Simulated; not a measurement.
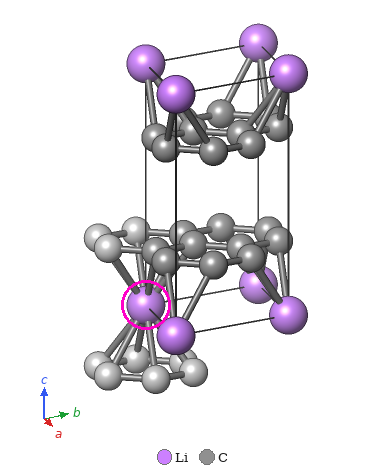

An orthographic ball-and-stick view of the structure, slightly off an axis. The lines enclose the conventional unit cell; boundary atoms appear with their images. The neighbours of the ringed atom that lie outside the box are added in fainter colours.

Cell constants: a = 4.279 Å, b = 4.279 Å, c = 7.027 Å, α = 90.00°, β = 90.00°, γ = 120.00°.

The composition is LiC$_{12}$.

### Space group?

P6/mmm (No. 191), with Li on 1a and C on 12n.

### Name the atom inside the ring and give its neighbours.

It is the only lithium atom in the cell, bonded to twelve C at about 2.3 Å.

### Which atoms are bonded to C?

Each C has three C and one Li (about 1.4 Å to C, 2.3 Å to Li).

### What extended units do the bonds make?

The contacts within bonding distance build LiC12 layers parallel to (001).

The initial geometry was a structure based on an entry of the Materials Project. Earlier steps of the study may have refined or changed the cell and positions. It went into a calculation with the program.

Run time: the PBE single point behind this (13 atoms in its input) took 12 s of wall time on 2 threads of Arm Neoverse V1, with a peak memory of 0.46 GiB. The host was shared, so the time is rough. The program was a development build.
